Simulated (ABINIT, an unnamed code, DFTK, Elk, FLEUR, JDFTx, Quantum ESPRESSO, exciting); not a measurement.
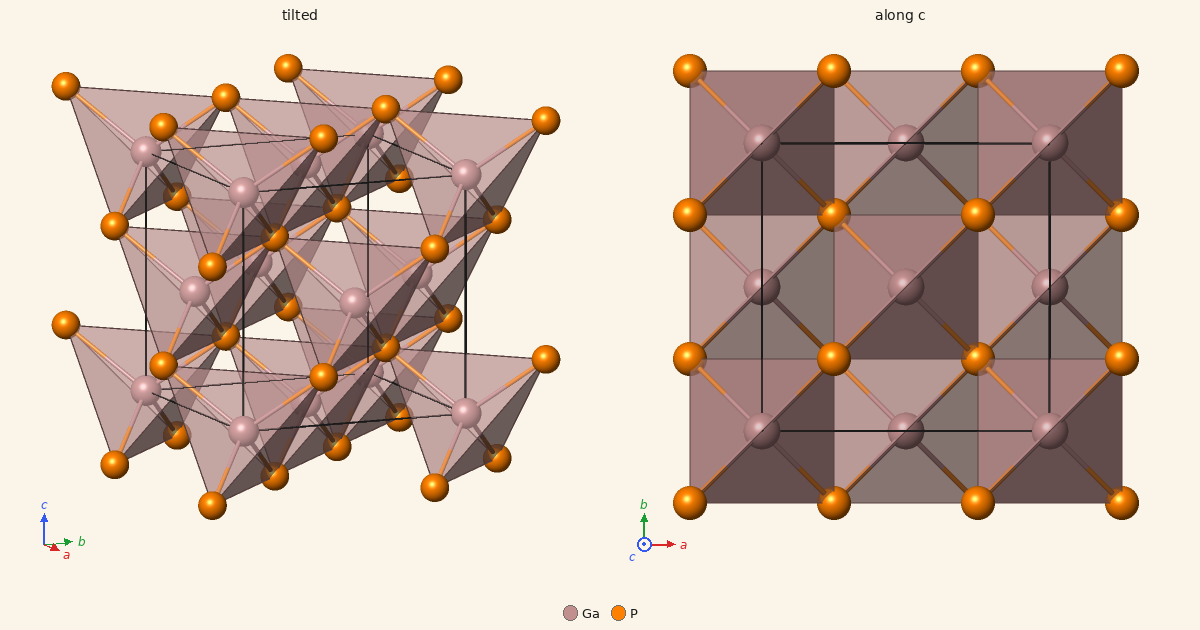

GaP, zinc blende type, space group F-43m (No. 216), a = 5.451 Å, b = 5.451 Å, c = 5.451 Å, α = 90.00°, β = 90.00°, γ = 90.00° (20.24 Å³/atom). This polyhedral model is shown slightly off an axis and along the c axis. Atoms at the boundary of the conventional unit cell (the box) are drawn once for each face, edge or corner they touch. A few atoms beyond the faces are included. The cell is a structure as deposited in the Crystallography Open Database.

The cell was scaled uniformly, at fixed shape and fractional positions, in eight programs or potential sets. Alike in all runs: functional PBE; k mesh 8 × 8 × 8 on the run's cell of 2 atoms; occupations fermi-dirac, width 0.05 eV; no spin polarisation; no spin-orbit coupling.

Energies from exciting (all-electron):

```tsv
volume (Å³/atom)	E − E(lowest point) (meV/atom)
19.026	44.89
19.431	25.95
19.836	12.45
20.240	4.10
20.645	0.07
21.050	0.00
21.455	3.48
```

Fit a third-order Birch-Murnaghan equation of state to these points.

V0 = 20.85 Å³/atom (a0 = 5.505 Å), B0 = 75.9 GPa and B0′ = 4.9. V0 lies 3.0 % above the volume of the cell as given.

The same fit in all programs:

| program | V0 (Å³/atom) | a0 (Å) | B0 (GPa) | B0′ |
| --- | --- | --- | --- | --- |
| exciting (all-electron) | 20.85 | 5.505 | 75.9 | 4.9 |
| unnamed code (unnamed-code PAW soft_1) | 20.87 | 5.507 | 76.9 | 4.5 |
| JDFTx (PseudoDojo 0.5 standard) | 20.89 | 5.508 | 76.7 | 4.5 |
| DFTK (PseudoDojo 0.4.1 standard) | 20.89 | 5.509 | 76.7 | 4.5 |
| FLEUR (all-electron) | 20.86 | 5.506 | 76.8 | 4.5 |
| ABINIT (JTH PAW PBE v2.0) | ? | ? | ? | ? |
| Elk (all-electron) | 20.87 | 5.506 | 76.8 | 4.5 |
| Quantum ESPRESSO (SSSP 1.3 efficiency) | 20.88 | 5.507 | 76.8 | 4.5 |

What does ABINIT (JTH PAW PBE v2.0) give?

V0 = 20.89 Å³/atom, a0 = 5.508 Å, B0 = 76.9 GPa and B0′ = 4.4. The other rows span 20.85 to 20.89 Å³/atom and 75.9 to 76.9 GPa.

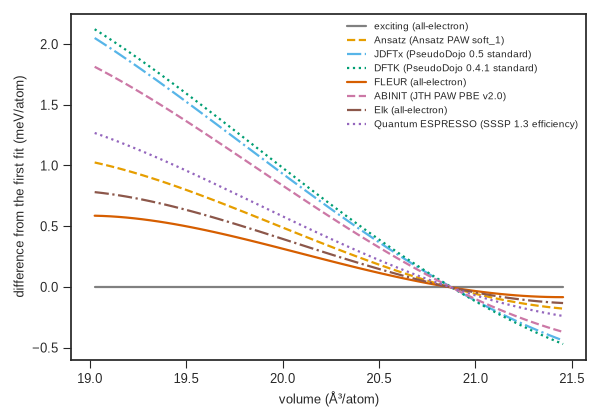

Each fitted curve, counted from its own minimum, less that of exciting (all-electron). With one functional throughout, the spread comes from potentials, basis sets and numerical settings; B0′ is uncertain by a few tenths over so narrow a range.

Notes on single rows: JDFTx (PseudoDojo 0.5 standard): the empty levels aren't tightly converged.

Wall-clock times with 2 atoms in the input, where recorded: PBE equation of state in the unnamed code, 9.8 s on one thread. The hosts were shared, and the unnamed code was a development build. The version of Quantum ESPRESSO was 7.5.
